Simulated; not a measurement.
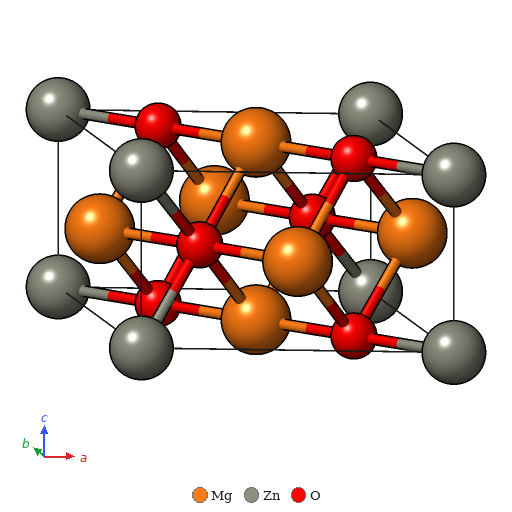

System: Mg₃ZnO₄, space group Cmmm (No. 65). The picture shows the cell.

Starting cell:
```xyz
8
Lattice="2.9858 -4.2265 0.0000 2.9858 4.2265 0.0000 0.0000 0.0000 2.9927" Properties=species:S:1:pos:R:3 pbc="T T T"
Mg    2.9858    0.0000    0.0000
Mg    1.4929    2.1132    1.4964
Mg    1.4929   -2.1132    1.4964
Zn    0.0000    0.0000    0.0000
O     2.9858    2.0907    0.0000
O     4.4522    0.0000    1.4964
O     1.5194    0.0000    1.4964
O     2.9858   -2.0907    0.0000
```

Computed with an electronic-structure code: Born effective charges by linear response at the zone centre, in units of the proton charge, Cartesian axes of the given cell; DFT, PBEsol, plane waves, PAW. Level: PBEsol, no spin polarisation.

```csv
setting,value
periodic directions,3
potentials,PAW
wave cutoff,420 eV
k mesh,4×4×6
```

Describe the result: the mean Born effective charge of each atom. The cases: Mg 1; Mg 2; Mg 3; Zn; O 1; O 2; O 3; O 4.

The largest in size is that of Zn, 2.20 e, and the charges add up to 0.00 e. Zn, O 1, O 2, O 3 and O 4 are equally anisotropic; for O 2: its diagonal components run from −2.22 to −1.93 e.

```tsv
atom	mean Born effective charge (e)	Born charge xx (e)	Born charge zz (e)
Mg 1	2.12	2.235	1.999
Mg 2	2.00	1.995	1.999
Mg 3	2.00	1.995	1.999
Zn	2.20	2.064	2.346
O 1	-2.04	-1.948	-1.949
O 2	-2.12	-2.197	-2.222
O 3	-2.12	-2.197	-2.222
O 4	-2.04	-1.948	-1.949
```

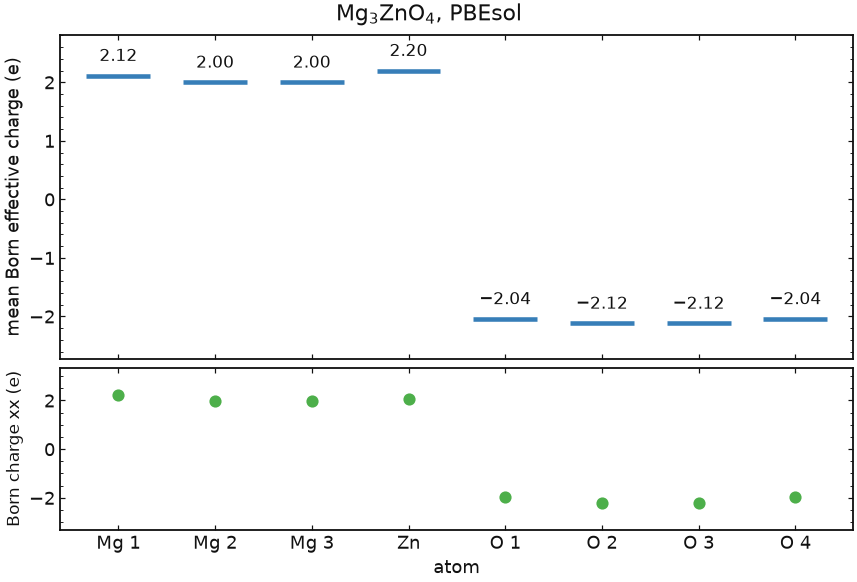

Limits of the calculation: response not fully shown to be converged on the k mesh.

Timing: the PBEsol phonon run behind this needed 3.5 min of wall time on 4 threads of Intel Xeon at 2.5 GHz (Skylake/Cascade Lake), with a peak memory of 1.1 GiB. The command was `dft run input.yaml --threads 4 --pin off --max-ram 6451MiB --backend cpu --events-out ev --progress --plain --runs-dir out`. The host was shared with other jobs. The program was a development build.
